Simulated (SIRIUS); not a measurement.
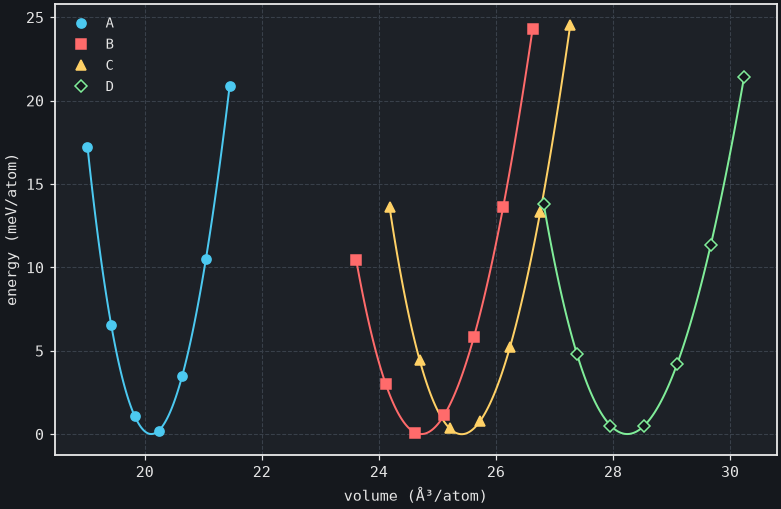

The plot gives the computed energy against volume, with one curve for each compound, for CdS, GaP, InAs and InP (all in space group P6_3mc (No. 186)). The labels are replaced by letters.

Calculation (SIRIUS 7.12.0): plane-wave DFT, no spin polarisation; energies at scaled volumes of the given cell, shape and fractions fixed, counted from the fit's minimum, third-order Birch-Murnaghan fit. Level: PBEsol.

```
       setting                          value
   occupations                    Fermi–Dirac
smearing width                        0.05 eV
    potentials  dojo sr pbesol 0.4.1 standard
```

> Which letter stands for which compound?

A: GaP; B: CdS; C: InP; D: InAs.

Note: the atomic fractions, and in a volume scan the shape, are frozen while scaling, which makes layered, chain and framework solids too stiff.

Time and hardware: 4 timed runs behind this (PBEsol equation of state; inputs of 4 atoms) took 3.3 to 15 min of wall time each, on 4 threads of various AMD EPYC and Intel Xeon processors. The hosts were shared with other jobs.
